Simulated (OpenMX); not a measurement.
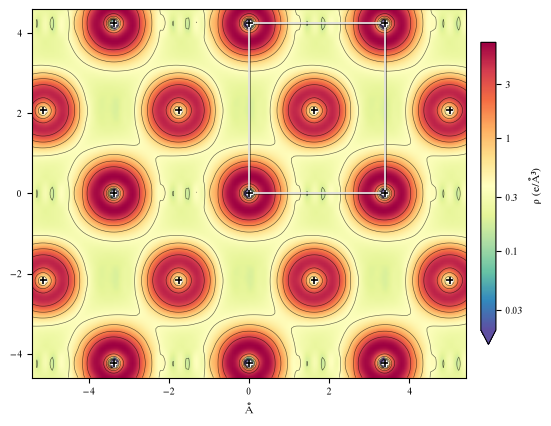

The valence pseudo-density on a plane through atoms (crosses mark nuclei in the plane).

These are results of Kohn-Sham DFT of a periodic cell, PBE, OpenMX 2013 PBE set in OpenMX, not measurements.

Candidates:
A. NbRu, a = 3.00 Å, b = 3.00 Å, c = 3.38 Å, α = 90.00°, β = 90.00°, γ = 90.00°. Space group P1; changed on purpose from its base cell (atoms moved at random by about 0.05 A); not relaxed (largest force 0.6 eV/Å); computed pressure about 20 GPa in this cell.
B. Nb (slab), a = 2.99 Å, b = 2.99 Å, c = 24.77 Å, α = 90.00°, β = 90.00°, γ = 120.00°. 
C. Si, a = 2.63 Å, b = 2.64 Å, c = 2.66 Å, α = 60.53°, β = 76.03°, γ = 60.26°. Space group P-1; a structure from a database of computed crystals, not necessarily the ambient phase; changed on purpose from its base cell (cell strained at random at fixed volume); computed pressure about 4 GPa in this cell.

> Which candidate gave the map?

Candidate A: NbRu on the (11̄0) plane of the conventional cell, which holds Ru and Nb. Nb–Ru (2.63 Å): ρ at the midpoint is about 0.41 e/Å³.

Cost: 3 timed runs behind this (PBE single point) took 22 s to 3.8 min of wall time each, on one thread of Arm Neoverse V1. Launch command of the longest: `openmx Nb.dat -nt 1 > Nb.std`. The hosts were shared, so the times are rough.
